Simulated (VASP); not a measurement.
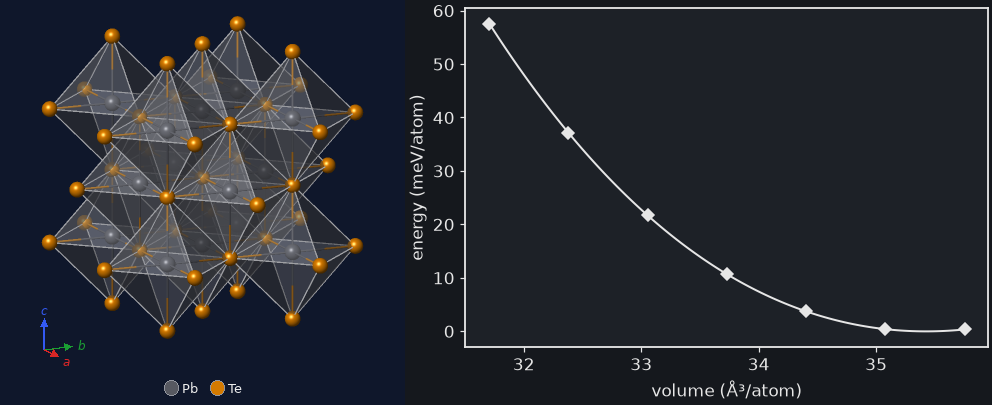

The figure shows the energy against volume for TePb, space group Fm-3m (No. 225). The conventional cell is drawn beside the plot.

The given structure:
```
Pb Te
1.0
     0.00000    3.23100    3.23100
     3.23100    0.00000    3.23100
     3.23100    3.23100    0.00000
Pb Te
1 1
Cartesian
  0.0000 0.0000 0.0000
  3.2310 3.2310 3.2310
```

Method: plane-wave DFT, no spin polarisation; energies at scaled volumes of the given cell, shape and fractions fixed, counted from the fit's minimum, third-order Birch-Murnaghan fit (VASP 6.6.1). Level: PBE.

k mesh 7×7×7; occupations Fermi–Dirac; smearing width 0.05 eV; potentials VASP PAW PBE potentials, recommended; wave cutoff 520 eV.

This calculation gives: equilibrium volume 35.43 Å³/atom and bulk modulus 38.6 GPa.

Now Pb is replaced by La on all its sites, which gives LaTe in the same structure. What happens?

The equilibrium volume falls from 35.43 to 34.10 Å³/atom (−3.8 %) and the bulk modulus rises from 38.6 to 54.8 GPa (+42 %).

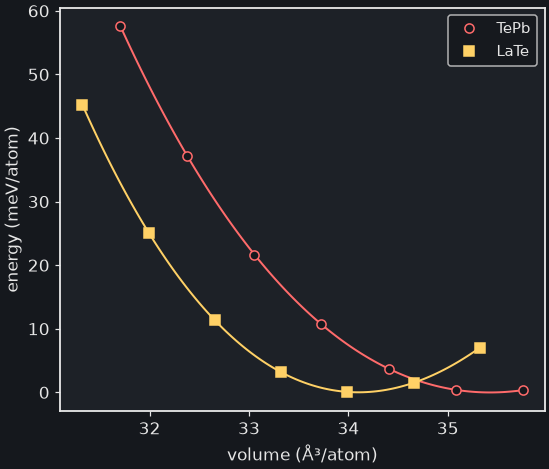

The two results together.

For TePb, limits of the calculation: spin-orbit coupling left out, heavy elements.

V0 and the bulk modulus come from third-order Birch–Murnaghan fits.

Wall time of the runs with 2 atoms in the input: PBE single point (2 runs), 14 s each; PBE equation of state (14 runs), 12 s to 2.2 min each. They ran on one MPI rank of AMD EPYC 9R45 (Zen 5) or Intel Xeon 6975P-C (Granite Rapids). Launch command: `mpirun -np 1 vasp_std > vasp.out`. Each time covers all that its run computed. The hosts were shared, so the times are rough.
